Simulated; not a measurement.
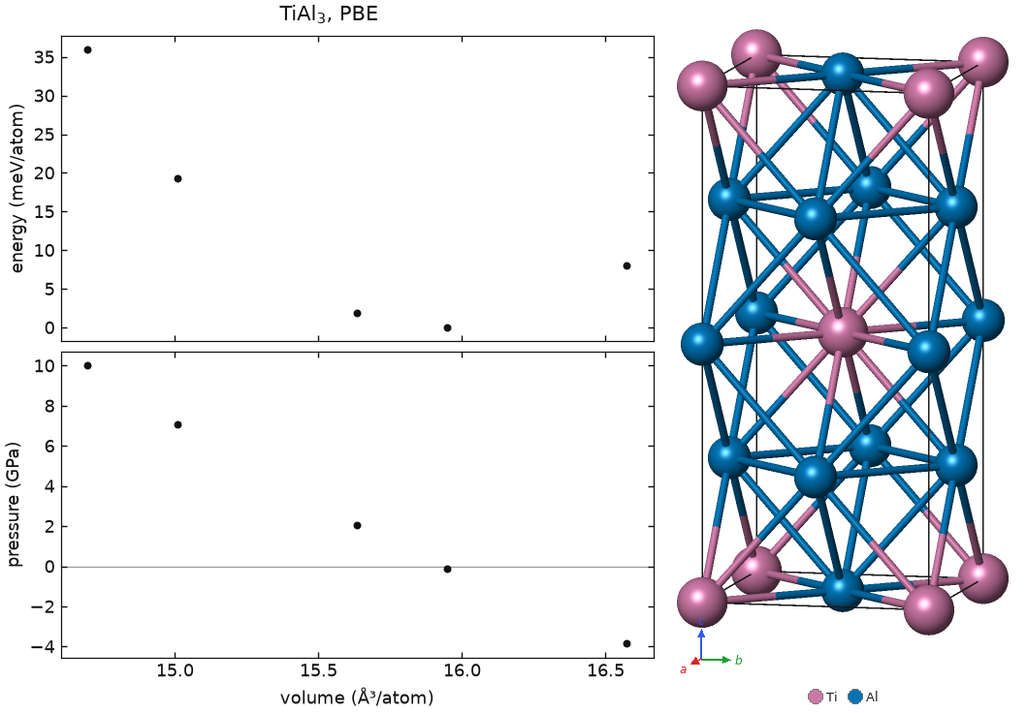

The plot gives the computed energy and pressure against volume for TiAl₃, space group I4/mmm (No. 139). The conventional cell is drawn beside the plot.

Structure:
```
Ti Al
1.0
    -1.91111    1.91111    4.28067
     1.91111   -1.91111    4.28067
     1.91111    1.91111   -4.28067
Ti Al
1 3
Direct
  0.00000 0.00000 0.00000
  0.25000 0.75000 0.50000
  0.75000 0.25000 0.50000
  0.50000 0.50000 0.00000
```

Method: all-electron LAPW DFT, no spin polarisation; energies at scaled volumes of the given cell, shape and fractions fixed, counted from the fit's minimum, third-order Birch-Murnaghan fit. Level: PBE.

```json
{"setting": "k mesh", "value": "10×10×10"}
{"setting": "occupations", "value": "Fermi–Dirac"}
{"setting": "smearing width", "value": "0.05 eV"}
{"setting": "potentials", "value": "all electron LAPW, scalar relativistic"}
{"setting": "program settings", "value": "basis error eV/atom 0.001"}
```

The points at volume 15.32 Å³/atom and 16.26 Å³/atom are left out of the plot. What values does the calculation give there?

| volume (Å³/atom) | energy (meV/atom) | pressure (GPa) |
| --- | --- | --- |
| 15.32 | 8.14 | 4.44 |
| 16.26 | 2.19 | −2.08 |

Note: the atomic fractions, and in a volume scan the shape, are frozen while scaling, which makes layered, chain and framework solids too stiff.

Run time: a run of the PBE equation of state behind this (4 atoms in its input) took 1.8 min of wall time on 2 threads of Arm Neoverse V2. The host was shared, so the time is rough. The program was a development build.
